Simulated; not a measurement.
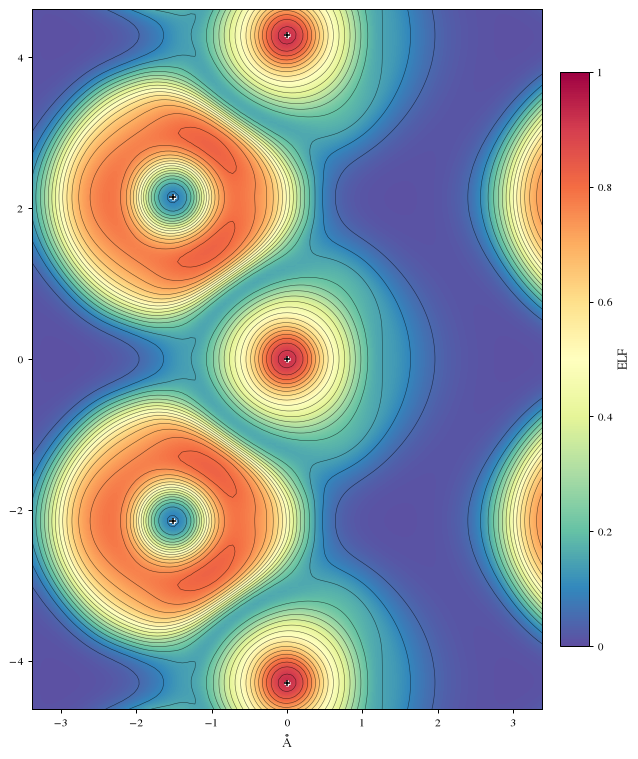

The ELF on a plane through atoms (crosses mark nuclei in the plane).

Level of theory: DFT PBE, scalar-relativistic, plane waves, PAW.

Candidates:
A. CdSe, a = 6.07 Å, b = 6.07 Å, c = 6.07 Å, α = 90.00°, β = 90.00°, γ = 90.00°. Space group F-43m; a structure from a database of computed crystals, not necessarily the ambient phase; changed on purpose from its base cell (volume × 0.94); computed pressure about 3 GPa in this cell.
B. FePt3 (interface cell), a = 3.91 Å, b = 5.53 Å, c = 11.06 Å, α = 90.00°, β = 90.00°, γ = 90.00°. Spin-polarised.

Q: Which candidate gave the map?

A: Candidate A: CdSe on the (011) plane of the conventional cell, which holds Cd and Se. Cd–Se (2.63 Å): the ELF is about 0.40 at the midpoint.

Time and hardware: of two timed runs behind this, the shorter took 4.9 s of wall time and the longer 10 min, on 1 to 4 threads of Arm Neoverse V2 or Intel Xeon Platinum 8259CL (Skylake/Cascade Lake). Shared hosts; development build.
